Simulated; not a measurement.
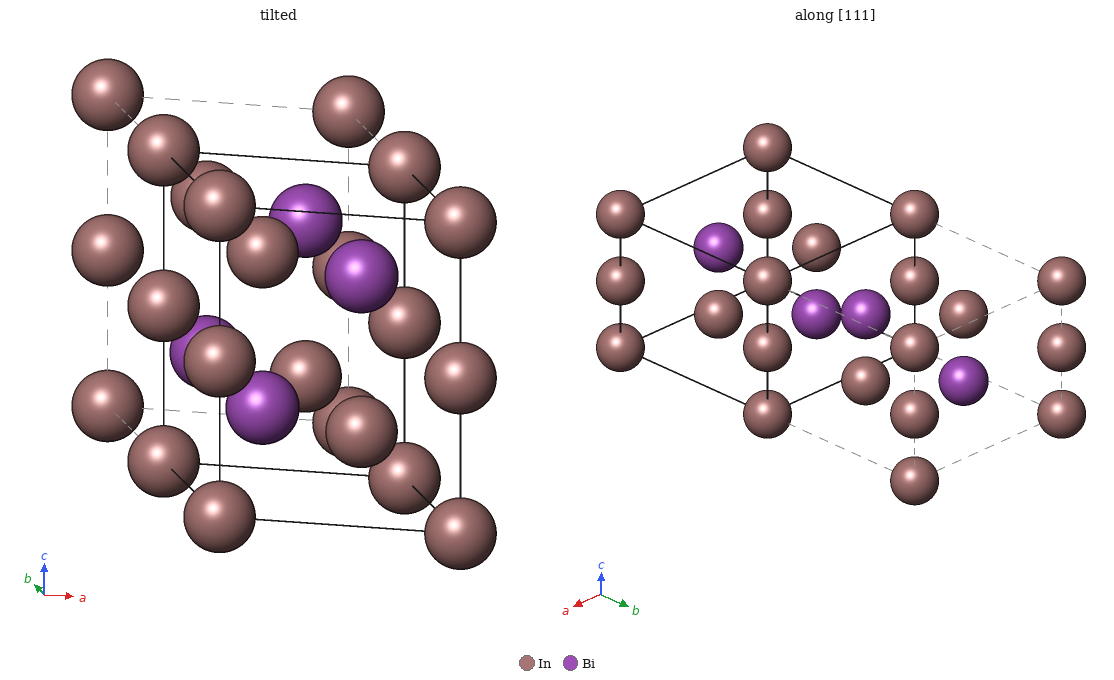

Spheres-only model, viewed slightly off an axis and along [111]. The drawing covers 1×2×1 cells, and the solid lines enclose one conventional unit cell. Cell: a = 5.387 Å, b = 5.387 Å, c = 6.823 Å, α = 90.00°, β = 90.00°, γ = 120.00°.

- Formula: In2Bi.
- It is primitive hexagonal, space group P6_3/mmc (No. 194).
- It belongs to the family called Ni₂In type.
- Atoms per cell: 6 (4 In, 2 Bi).
- The Bi atoms are each bonded to eleven In at about 3.1 to 3.5 Å. In takes two kinds of site: 2a with eight In and six Bi (about 3.4 to 3.5 Å to In, 3.5 Å to Bi); 2d with six In and five Bi (about 3.5 Å to In, 3.1 to 3.4 Å to Bi).

The cell started as a structure based on an entry of the Crystallography Open Database. It was relaxed with DFT r2SCAN, scalar-relativistic, plane waves, PAW under a constraint or pressure on the cell, so some stress remains.

Timing: the r2SCAN cell relaxation behind this (6 atoms in its input) took 3.6 min of wall time on one thread of Arm Neoverse V2, with a peak memory of 0.88 GiB. The host was shared, so the time is rough. The program was a development build.
